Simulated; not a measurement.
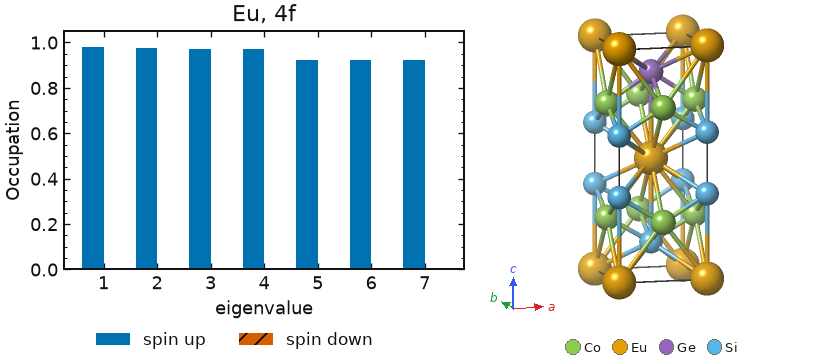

Eigenvalues of the local occupation matrix of the f shell (Löwdin-orthogonalised atomic projectors). The structure is drawn too.

Calculation on Eu$_{2}$Co$_{4}$Si$_{3}$Ge, space group P4mm, 20 atoms in the cell; a = 5.56 Å, b = 5.56 Å, c = 10.18 Å, α = 90.00°, β = 90.00°, γ = 90.00°.

Computed with an electronic-structure code: DFT PBE, scalar-relativistic, plane waves, PAW, spin-polarised, 4×4×2 k mesh.

> What configuration do these occupations show?

Counting eigenvalues over 0.6 as filled, Eu has 7 filled f states (f⁷), 7 up and 0 down; the eigenvalues sum to 6.7.

The run may have settled in a state above the lowest, so this need not be the ground state. Spin-orbit coupling is left out, which matters for Eu. Open shells can settle in several states, and this one need not be the lowest.

Time and hardware: a run of the PBE single point behind this (20 atoms in its input) needed 74 s of wall time on 8 threads of Arm Neoverse V1, with a peak memory of 2.7 GiB. The host was shared, so the time is rough. The program was a development build.
